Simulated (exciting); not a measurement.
System: CsI.

```yaml
crystal:
  lattice:
    - [7.81016, 0.00000, 0.00000]
    - [0.00000, 7.81016, 0.00000]
    - [0.00000, 0.00000, 7.81016]
  atoms:
    - { symbol: Cs, position: [0.00000, 0.00000, 0.00000] }
    - { symbol: Cs, position: [0.50000, 0.50000, 0.00000] }
    - { symbol: Cs, position: [0.50000, 0.00000, 0.50000] }
    - { symbol: Cs, position: [0.00000, 0.50000, 0.50000] }
    - { symbol: I, position: [0.50000, 0.00000, 0.00000] }
    - { symbol: I, position: [0.00000, 0.50000, 0.00000] }
    - { symbol: I, position: [0.00000, 0.00000, 0.50000] }
    - { symbol: I, position: [0.50000, 0.50000, 0.50000] }
```

Space group Fm-3m; a cell that goes back to a database of computed crystals (as listed there, or changed since), not necessarily the ambient phase.

Theory: Kohn-Sham DFT of a periodic cell, PBEsol, all-electron LAPW+lo, shipped species files (exciting sodium).

Predict the electron density and electron localisation function between the atoms.

Answer. Cs–I (3.91 Å): ρ at the midpoint is about 0.06 e/Å³; the ELF peaks at about 0.80 in the valence shell of I, 1.3 Å from its nucleus, and drops to about 0.05 between the two atoms; an ionic contact with no shared pair.

Metal or insulator at this level of theory?

Answer. It is gapped, with a Kohn–Sham gap of 3.8 eV at the computed k-points, an upper bound to the gap of this method.

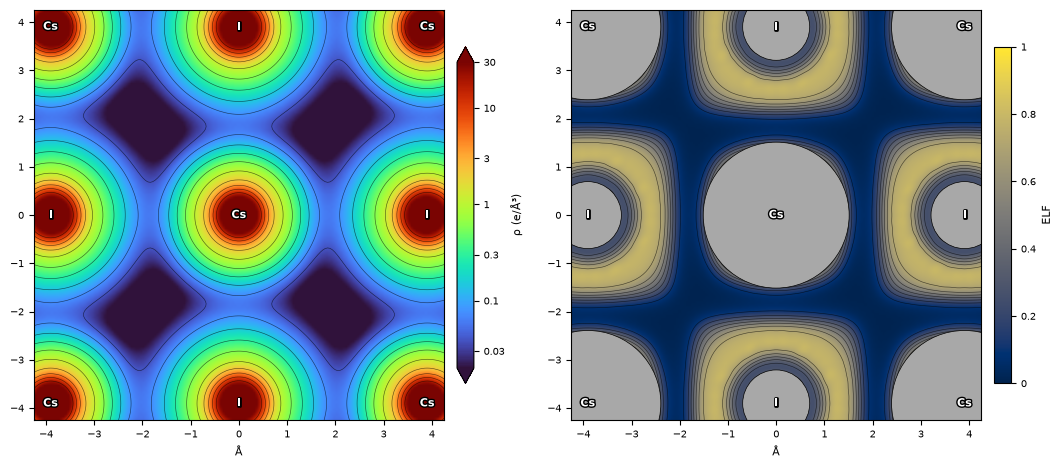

Computed electron density and electron localisation function on the (010) plane of the conventional cell, in this order. Grey discs cover the atomic cores in the ELF map. 

The calculation treats all electrons.

The PBEsol single point behind this (2 atoms in its input) took 6.4 min on one thread of Arm Neoverse V2. Command: `OMP_NUM_THREADS=1 exciting_smp`. The host was shared with other jobs.
